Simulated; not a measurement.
# What a change does: single-point calculation on TiO2

System: TiO2 (P-1, 12 atoms in the cell).
Method of run 1: DFT PBEsol, scalar-relativistic, plane waves, PAW, no spin polarisation.

The structure derives from an entry of the Crystallography Open Database. Text and figures count atoms from 1; the logs count them from 0 in places.

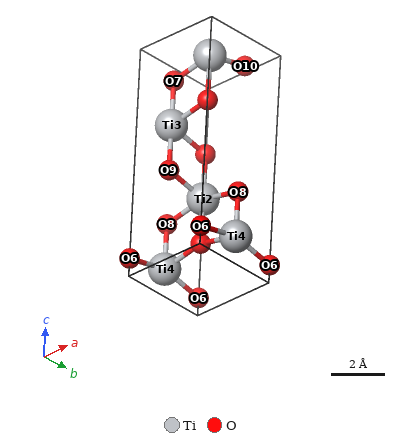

The structure as given in the input (ball-and-stick view of the cell of the calculation, seen at an oblique angle; atoms are numbered from 1 in the order of the input). An atom can appear more than once, as a periodic image.

**Input, run 1**
```yaml
crystal:
  lattice:
    - [-3.770669043, 0.0, 0.0]
    - [0.0, -3.770669043, 0.0]
    - [-0.6285705295, 0.6285705295, 9.5463353711]
  atoms:
    - { symbol: Ti, position: [-0.1458625, 0.1458625, 0.875] }
    - { symbol: Ti, position: [0.4374875, 0.5625125, 0.375] }
    - { symbol: Ti, position: [0.3958125, 0.1041875, 0.625] }
    - { symbol: Ti, position: [-0.0208375, 0.5208375, 0.125] }
    - { symbol: O, position: [0.4028773016, 0.5971226984, 0.5826196664] }
    - { symbol: O, position: [0.9862273016, 1.0137726984, 0.0826196664] }
    - { symbol: O, position: [0.3612023016, 0.1387976984, 0.8326196664] }
    - { symbol: O, position: [0.9445523016, 0.5554476984, 0.3326196664] }
    - { symbol: O, position: [0.4304226984, 0.0695773016, 0.4173803336] }
    - { symbol: O, position: [-0.1529273016, 0.6529273016, 0.9173803336] }
    - { symbol: O, position: [-0.1112523016, 0.1112523016, 0.6673803336] }
    - { symbol: O, position: [0.4720976984, 0.5279023016, 0.1673803336] }
basis:
  ecutwfc: 420
kpoints:
  mp_grid: { grid: [7, 7, 3] }
hamiltonian:
  xc: pbesol
scf:
  occupations: { method: gaussian, width: 0.05 }
output:
  forces: true
  stress: true
  eigenvalues: true
```

Command:
```bash
dft run input.yaml --threads 2 --pin off --max-ram 5120MiB --backend cpu --events-out ev --progress --plain --runs-dir out
```

Hardware: 2 threads of Intel Xeon @ 2.60GHz (Ice Lake), 24 GiB of memory available, shared host.

**Output, shortened to warnings, some set-up lines, iterations and results (run 1)**
```
Basis set: ecut = 420 eV, 2623 PW (Γ), exchange–correlation on 54×54×144 points (8 copies of the dense FFT grid, shifted against one another)
Symmetry: 2 space group operations
k-points: 74 of 147
Initial density: superposition of atomic densities (neutral atoms: chi_scale 0, normalization atom), corrected by the library's trained network
[...]
SCF iter   1: F=—  HF=-14397.890151 eV  |F-HF|=—  |Δ(HF+E_count)|=         —  Δρ=1.64e-2  dr2=2.83e-1  ethr=1.77e-3  ⟨swp⟩=5.0  Hψ=16961  notcnv=0  defer=1
SCF iter   2: F=—  HF=-14397.838901 eV  |F-HF|=—  |Δ(HF+E_count)|=   5.13e-2  Δρ=7.48e-3  dr2=6.87e-2  ethr=2.94e-4  ⟨swp⟩=2.0  Hψ=7882  notcnv=0  defer=399
SCF iter   3: F=—  HF=-14397.827291 eV  |F-HF|=—  |Δ(HF+E_count)|=   1.16e-2  Δρ=2.76e-3  dr2=7.55e-3  ethr=7.16e-5  ⟨swp⟩=2.0  Hψ=6303  notcnv=0  defer=177
SCF iter   4: F=—  HF=-14397.826393 eV  |F-HF|=—  |Δ(HF+E_count)|=   8.98e-4  Δρ=9.62e-4  dr2=1.09e-3  ethr=7.87e-6  ⟨swp⟩=2.2  Hψ=6893  notcnv=0  defer=177
SCF iter   5: F=—  HF=-14397.826473 eV  |F-HF|=—  |Δ(HF+E_count)|=   7.99e-5  Δρ=5.13e-4  dr2=3.61e-4  ethr=1.14e-6  ⟨swp⟩=2.0  Hψ=6015  notcnv=0  defer=177
SCF iter   6: F=—  HF=-14397.826520 eV  |F-HF|=—  |Δ(HF+E_count)|=   4.69e-5  Δρ=1.20e-4  dr2=2.33e-5  ethr=3.77e-7  ⟨swp⟩=2.0  Hψ=5713  notcnv=0  defer=177
SCF iter   7: F=—  HF=-14397.826445 eV  |F-HF|=—  |Δ(HF+E_count)|=   7.52e-5  Δρ=7.53e-5  dr2=8.08e-6  ethr=2.43e-8  ⟨swp⟩=2.0  Hψ=6428  notcnv=0  defer=177
SCF iter   8: F=—  HF=-14397.826446 eV  |F-HF|=—  |Δ(HF+E_count)|=   1.81e-6  Δρ=2.89e-5  dr2=1.04e-6  ethr=8.42e-9  ⟨swp⟩=2.0  Hψ=6193  notcnv=0  defer=177
SCF iter   9: F=—  HF=-14397.826447 eV  |F-HF|=—  |Δ(HF+E_count)|=   1.94e-7  Δρ=1.18e-5  dr2=2.05e-7  ethr=1.08e-9  ⟨swp⟩=2.0  Hψ=6088  notcnv=0  defer=177
SCF iter  10: F=-14397.826447 eV  HF=-14397.826447 eV  |F-HF|=1.40e-9  |Δ(HF+E_count)|=   9.97e-8  Δρ=5.16e-6  dr2=5.41e-8  ethr=1.04e-10  ⟨swp⟩=9.1  Hψ=15446  notcnv=0
SCF 1 converged in 10 iterations: F = -14397.826447 eV  dr2 = 5.41e-8
SCF converged after 10 iterations
Free energy (F): -14397.826447 eV
Harris-Foulkes:  -14397.826447 eV  (|F-HF|=1.40e-9)
Internal energy: -14397.826447 eV  (E = F + TS)
E sigma→0 (E₀):  -14397.826447 eV
Fermi energy:    8.653288 eV
--- Per-component energies (eV) ---
  E_band       = -905.288473
  E_kinetic    = 2487.868394
  E_local      = -7052.402633  (includes V_loc(G=0)·N_el)
  E_nonlocal   = 401.860653
  E_hartree    = 2723.225971
  E_xc         = -973.110007
  E_vxc        = -1238.585760  (∫ρ·V_xc dr)
  E_paw        = -5297.941130  (= ΣΔE_a)
  E_vpaw       = -950.507984  (= ΣTr[D̂ρ^β])
  E_aug_tail   = 0.020075  (compensation charges beyond the density's cutoff)
  E_ewald      = -6688.187610
  E_core_change = 0.839841  (= ΣΔE_core)
  E_smearing   = -0.000000  (= −TS)
  E_closure    = -0.000000  (closes the sum)
  Σ components = -14397.826447   (vs F -14397.826447, Δ=0.00e0)
--- Forces (eV/Å), atoms counted from 1 ---
  atom   1  Ti     0.11142111     0.43245957    -0.81426538
  atom   2  Ti     0.00477175     0.00850653    -0.10338855
  atom   3  Ti    -0.00477175    -0.00850653     0.10338855
  atom   4  Ti    -0.11142111    -0.43245957     0.81426538
  atom   5  O      0.00614639     0.00492861    -0.03846068
  atom   6  O     -0.42231872    -3.68665918     1.01007657
  atom   7  O     -0.28714819    -0.04304152    -0.19113130
  atom   8  O      0.06058398    -0.04410145    -0.29666556
  atom   9  O     -0.00614639    -0.00492861     0.03846068
  atom  10  O      0.42231872     3.68665918    -1.01007657
  atom  11  O     -0.06058398     0.04410145     0.29666556
  atom  12  O      0.28714819     0.04304152     0.19113130
  max |Σ_I F_I| component: 5.55e-17 eV/Å
--- Stress (GPa, compression-positive) ---
        1.104992       3.569806       0.552573
        3.569806      -6.186132      -8.208263
        0.552572      -8.208263       1.919131
  P = ⅓ Tr σ = -1.0540 GPa (-10.540 kbar)
```

The input of run 2 differs as follows (lines with − go, lines with + come):
```diff
-basis:
-  ecutwfc: 420
-  xc: pbesol
+  xc: rpbe
```

How does run 2 compare with run 1?

The total energies belong to different methods, so their difference says nothing on which is more stable or more accurate. The gap on the mesh goes from 1.55 to 1.61 eV. The pressure goes from −1.05 to 9.80 GPa. The largest force goes from 3.846 to 3.982 eV/Å. The functional changes from PBEsol to RPBE. The SCF takes 9 iterations against 10.

**Output, shortened to warnings, some set-up lines, iterations and results (run 2)**
```
Basis set: ecut = 420 eV, 2623 PW (Γ), exchange–correlation on 54×54×144 points (8 copies of the dense FFT grid, shifted against one another)
Symmetry: 2 space group operations
k-points: 74 of 147
Initial density: superposition of atomic densities (neutral atoms: chi_scale 0, normalization atom), corrected by the library's trained network
[...]
SCF iter   1: F=—  HF=-14584.453618 eV  |F-HF|=—  |Δ(HF+E_count)|=         —  Δρ=6.85e-3  dr2=5.22e-2  ethr=1.77e-3  ⟨swp⟩=4.9  Hψ=16904  notcnv=0
SCF iter   2: F=—  HF=-14584.452499 eV  |F-HF|=—  |Δ(HF+E_count)|=   1.12e-3  Δρ=4.15e-3  dr2=1.35e-2  ethr=5.44e-5  ⟨swp⟩=2.0  Hψ=7339  notcnv=0  defer=397
SCF iter   3: F=—  HF=-14584.452264 eV  |F-HF|=—  |Δ(HF+E_count)|=   2.34e-4  Δρ=2.04e-3  dr2=3.44e-3  ethr=1.41e-5  ⟨swp⟩=2.0  Hψ=6307  notcnv=0  defer=175
SCF iter   4: F=—  HF=-14584.453476 eV  |F-HF|=—  |Δ(HF+E_count)|=   1.21e-3  Δρ=7.93e-4  dr2=8.13e-4  ethr=3.59e-6  ⟨swp⟩=2.0  Hψ=5732  notcnv=0  defer=175
SCF iter   5: F=—  HF=-14584.453636 eV  |F-HF|=—  |Δ(HF+E_count)|=   1.60e-4  Δρ=2.51e-4  dr2=1.25e-4  ethr=8.47e-7  ⟨swp⟩=2.0  Hψ=5822  notcnv=0  defer=175
SCF iter   6: F=—  HF=-14584.453738 eV  |F-HF|=—  |Δ(HF+E_count)|=   1.02e-4  Δρ=1.11e-4  dr2=2.31e-5  ethr=1.30e-7  ⟨swp⟩=2.0  Hψ=6141  notcnv=0  defer=175
SCF iter   7: F=—  HF=-14584.453612 eV  |F-HF|=—  |Δ(HF+E_count)|=   1.26e-4  Δρ=6.90e-5  dr2=6.10e-6  ethr=2.40e-8  ⟨swp⟩=2.0  Hψ=6489  notcnv=0  defer=175
SCF iter   8: F=—  HF=-14584.453617 eV  |F-HF|=—  |Δ(HF+E_count)|=   4.77e-6  Δρ=2.61e-5  dr2=7.30e-7  ethr=6.36e-9  ⟨swp⟩=2.0  Hψ=6256  notcnv=0  defer=175
SCF iter   9: F=-14584.453619 eV  HF=-14584.453619 eV  |F-HF|=1.12e-7  |Δ(HF+E_count)|=   1.62e-6  Δρ=7.11e-6  dr2=5.18e-8  ethr=1.04e-10  ⟨swp⟩=7.4  Hψ=19459  notcnv=0
SCF 1 converged in 9 iterations: F = -14584.453619 eV  dr2 = 5.18e-8
SCF converged after 9 iterations
Free energy (F): -14584.453619 eV
Harris-Foulkes:  -14584.453619 eV  (|F-HF|=1.12e-7)
Internal energy: -14584.453619 eV  (E = F + TS)
E sigma→0 (E₀):  -14584.453619 eV
Fermi energy:    8.980586 eV
--- Per-component energies (eV) ---
  E_band       = -888.435677
  E_kinetic    = 2501.462705
  E_local      = -7059.670192  (includes V_loc(G=0)·N_el)
  E_nonlocal   = 383.474748
  E_hartree    = 2741.800072
  E_xc         = -990.299017
  E_vxc        = -1250.703956  (∫ρ·V_xc dr)
  E_paw        = -5472.678071  (= ΣΔE_a)
  E_vpaw       = -946.613269  (= ΣTr[D̂ρ^β])
  E_aug_tail   = 0.020036  (compensation charges beyond the density's cutoff)
  E_ewald      = -6688.187610
  E_core_change = -0.376290  (= ΣΔE_core)
  E_smearing   = -0.000000  (= −TS)
  E_closure    = -0.000000  (closes the sum)
  Σ components = -14584.453619   (vs F -14584.453619, Δ=0.00e0)
--- Forces (eV/Å), atoms counted from 1 ---
  atom   1  Ti     0.16533039     0.41062096    -0.73286348
  atom   2  Ti     0.00416082     0.00888513    -0.10897461
  atom   3  Ti    -0.00416082    -0.00888513     0.10897461
  atom   4  Ti    -0.16533039    -0.41062096     0.73286348
  atom   5  O      0.00596527     0.00423017     0.13620844
  atom   6  O     -0.50842677    -3.77761522     1.15262638
  atom   7  O     -0.29456058    -0.05097178    -0.03518008
  atom   8  O      0.06037586    -0.04471727    -0.12121855
  atom   9  O     -0.00596527    -0.00423017    -0.13620844
  atom  10  O      0.50842677     3.77761522    -1.15262638
  atom  11  O     -0.06037586     0.04471727     0.12121855
  atom  12  O      0.29456058     0.05097178     0.03518008
  max |Σ_I F_I| component: 8.33e-17 eV/Å
--- Stress (GPa, compression-positive) ---
       12.048723       3.638588       0.261495
        3.638587       4.517927      -8.276736
        0.261495      -8.276735      12.839315
  P = ⅓ Tr σ = 9.8020 GPa (98.020 kbar)
```

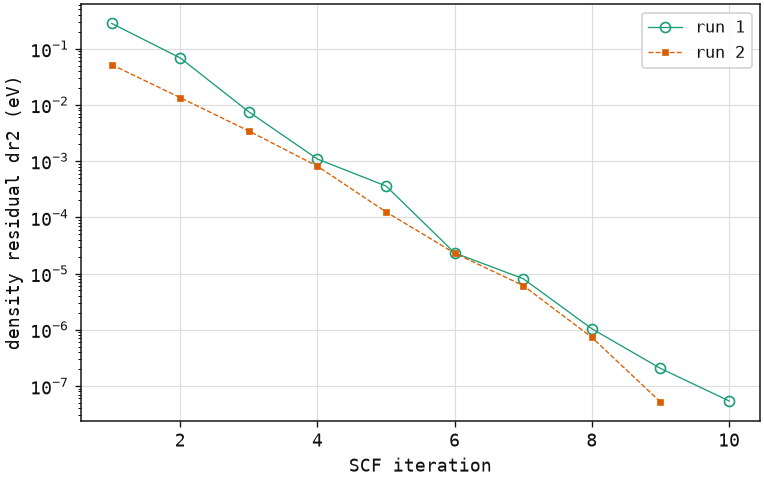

Convergence of the two runs: density residual dr2 against the SCF iteration. Run 1 takes 10 iterations in all, and run 2 takes 9.

**The two runs side by side**

| quantity | run 1 | run 2 |
| --- | --- | --- |
| outcome | converged | converged |
| free energy per atom (eV) | −1199.8189 | −1215.3711 |
| gap on the mesh (eV) | 1.55 | 1.61 |
| pressure (GPa) | −1.05 | 9.80 |
| largest force (eV/Å) | 3.846 | 3.982 |
| SCF iterations | 10 | 9 |
| irreducible k-points | 74 | 74 |
| plane waves at Γ | 2623 | 2623 |
| wall time (shared host) | 16 s | 15 s |
